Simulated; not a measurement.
Start from this file.

```yaml
crystal:
  lattice:
    - [3.68365, 0.00000, 0.00000]
    - [0.00000, 3.68365, 0.00000]
    - [0.00000, 0.00000, 18.71687]
  atoms:
    - { symbol: Hf, position: [0.00000, 0.00000, 0.40759] }
    - { symbol: Hf, position: [0.50000, 0.50000, 0.09241] }
    - { symbol: Hf, position: [0.00000, 0.00000, 0.00000] }
    - { symbol: Te, position: [0.50000, 0.50000, 0.33752] }
    - { symbol: Te, position: [0.00000, 0.00000, 0.16248] }
    - { symbol: Hf, position: [0.50000, 0.50000, 0.90759] }
    - { symbol: Hf, position: [0.00000, 0.00000, 0.59241] }
    - { symbol: Hf, position: [0.50000, 0.50000, 0.50000] }
    - { symbol: Te, position: [0.00000, 0.00000, 0.83752] }
    - { symbol: Te, position: [0.50000, 0.50000, 0.66248] }
```

> Say what kind of structure these coordinates give.

Formula: Hf$_{3}$Te$_{2}$. Space group: I4/mmm (No. 139). Lattice: body-centred tetragonal. It has 10 atoms to the cell (6 Hf, 4 Te). Each Te atom is coordinated by five Hf at 2.92 to 3.04 Å. Hf takes two kinds of site: 4e with four Te and four Hf in a distorted cubic arrangement (2.92 Å to Te, 3.13 Å to Hf); 2a with eight Hf and two Te (3.13 Å to Hf, 3.04 Å to Te). Some metal-metal contacts may not be counted. The contacts within bonding distance build Hf3Te2 layers parallel to (001).

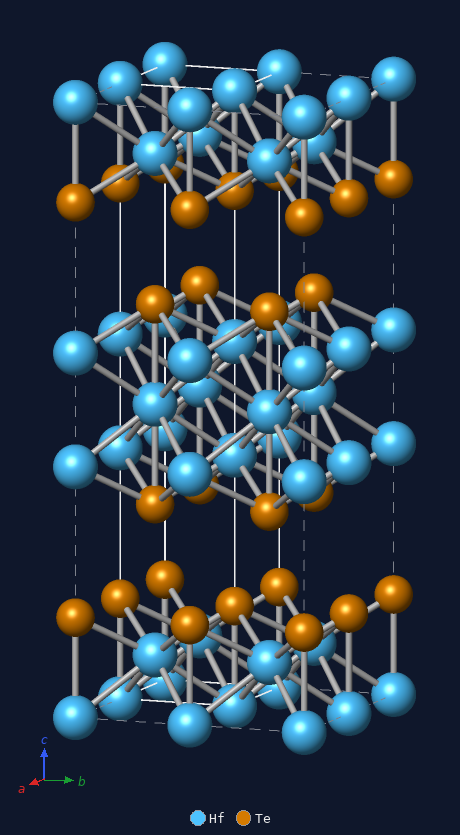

We look at a ball-and-stick model of the crystal slightly off an axis. One conventional unit cell is drawn solid; the view covers 2×2×1 cells. Colours: hafnium blue, tellurium orange.

Its origin is a structure listed in the Materials Project. Earlier steps of the study may have refined or changed the cell and positions. The program was used for an electronic-structure calculation on it.

Timing: the r2SCAN single point behind this (5 atoms in its input) took 55 s of wall time on 8 threads of Intel Xeon at 2.5 GHz (Skylake/Cascade Lake), with a peak memory of 1.7 GiB. Command: `dft run input.yaml --threads 8 --pin off --max-ram 15360MiB --backend cpu --events-out ev --progress --plain --runs-dir out`. The host was shared, and the program was a development build.
